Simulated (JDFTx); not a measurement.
## GaN: 7 runs along one coordinate

System: GaN (2 atoms in the cell).
Method: Kohn-Sham DFT of a periodic cell, PBEsol, PseudoDojo-SR-PBEsol-0.4.1-standard, no spin polarisation (JDFTx 1.7.0 (patched build)).

The 7 runs differ only in the geometry, by an even scaling of the cell at fixed fractional positions. The structure derives from a Materials Project entry.

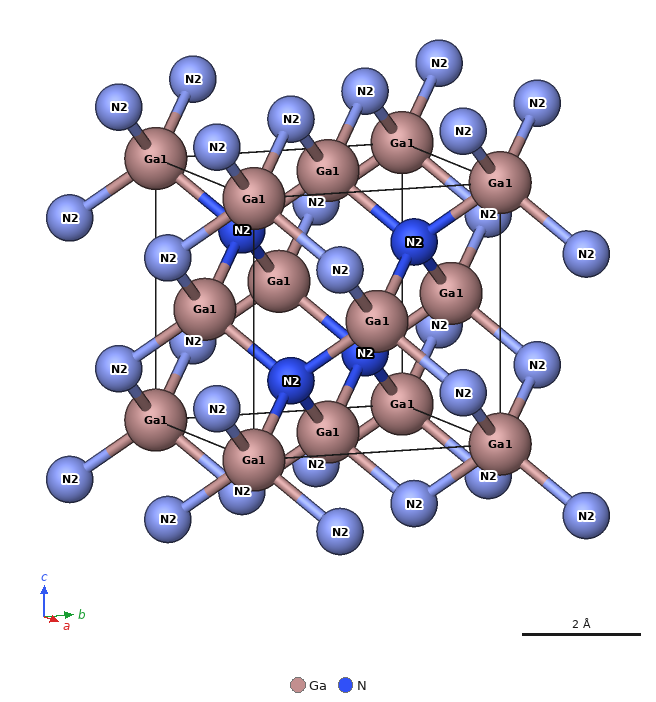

Figure 1. The structure of run 4 (ball-and-stick view of the cell 4 times as large as that of the calculation, set on its symmetry axes, seen slightly off an axis; neighbours outside the cell are drawn fainter; atoms are numbered from 1 in the order of the input). An atom can appear more than once, as a periodic image.

**Input of run 4**
```
lattice \
    0.0000000000     4.2584989699     4.2584989699 \
    4.2584989699     0.0000000000     4.2584989699 \
    4.2584989699     4.2584989699     0.0000000000
coords-type Lattice
ion Ga     0.0000000000     0.0000000000     0.0000000000 1
ion N      0.2500000000     0.2500000000     0.2500000000 1

ion-species pseudo/Ga.upf
ion-species pseudo/N.upf
elec-cutoff 42 336
elec-ex-corr gga-PBEsol
kpoint-folding 10 10 10
elec-smearing Fermi 0.0018374661
elec-n-bands 15
electronic-SCF nIterations 100 energyDiffThreshold 1e-09
electronic-minimize nIterations 30 energyDiffThreshold 1e-7
forces-output-coords Cartesian

dump-name run.$VAR
dump End Ecomponents EigStats BandEigs Kpoints Forces Stress ElecDensity Dtot KEdensity
```

Command:
```bash
jdftx -c 1 -i GaN.in -o GaN.out
```

Lattice vectors (Å) and fractional positions of run 4:
```
   0.000000    2.253501    2.253501
   2.253501    0.000000    2.253501
   2.253501    2.253501    0.000000
Ga  0.000000  0.000000  0.000000
N   0.250000  0.250000  0.250000
```

Run 2 differs from it as follows:
```diff
-    0.0000000000     4.2584989699     4.2584989699 \
-    4.2584989699     0.0000000000     4.2584989699 \
-    4.2584989699     4.2584989699     0.0000000000
+    0.0000000000     4.2009446312     4.2009446312 \
+    4.2009446312     0.0000000000     4.2009446312 \
+    4.2009446312     4.2009446312     0.0000000000
```

**Results, with one run withheld**

| run | volume per atom (Å³) | free energy per atom, from the lowest run given (meV) | pressure (GPa) | gap on the mesh (eV) |
| --- | --- | --- | --- | --- |
| 1 | 10.757 | 22.58 | 12.12 | 2.11 |
| 2 | 10.986 | ? | ? | ? |
| 3 | 11.215 | 1.44 | 2.98 | 1.84 |
| 4 | 11.444 | 0.00 | −0.91 | 1.71 |
| 5 | 11.673 | 3.81 | −4.40 | 1.58 |
| 6 | 11.902 | 12.35 | −7.52 | 1.45 |
| 7 | 12.131 | 25.10 | −10.32 | 1.33 |

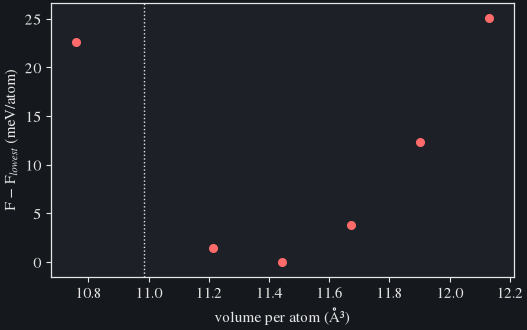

Figure 2. Free energy per atom of the runs given; the dotted line marks run 2.

Estimate the energy of run 2 from the others.

A cubic polynomial in V^(−2/3) (the Birch–Murnaghan form), fitted to the 6 runs given, misses them by at most 0.01 meV per atom. With x = V^(−2/3) − 0.19622 Å⁻², it reads F = 0.5254 − 1022 x + 3.8262e+05 x² + 4.1065e+05 x³ (meV per atom). At run 2 it gives 8.74 meV per atom, and the run itself gives 8.75. The slope of the fit gives a pressure −dF/dV of 7.31 GPa there, and the run prints 7.30 GPa. The fit has its minimum at 11.389 Å³ per atom, where V d²F/dV² gives 188 GPa: the bulk modulus at this level, since symmetry fixes the shape and the positions. The gap on the mesh goes, without turning, from 2.11 eV in run 1 to 1.33 eV in run 7; run 2 has 1.97 eV. These are gaps of this functional on this mesh, which can miss the band edges; they aren't the measured gap.

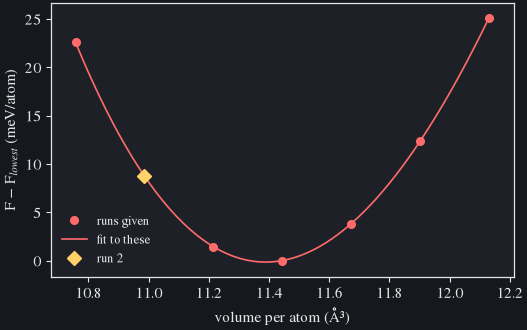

Figure 3. The fit and the withheld run.

**Some lines of the output (run 2)**
```
[...]
unit cell volume = 148.276
     Etot =      -77.1458842445873074
        F =      -77.1458842445883306
	HOMO-LUMO gap: +0.072381
	Optical gap  : +0.072381 at state 0 ( [ +0.000000 +0.000000 +0.000000 ] spin 0 )
```

Time and hardware: 7 timed runs behind this (PBEsol equation of state; inputs of 2 atoms) needed 24 to 27 s of wall time each (median 26 s), on one thread of AMD EPYC 9R45 (Zen 5). The hosts were shared with other jobs, which can slow a run.
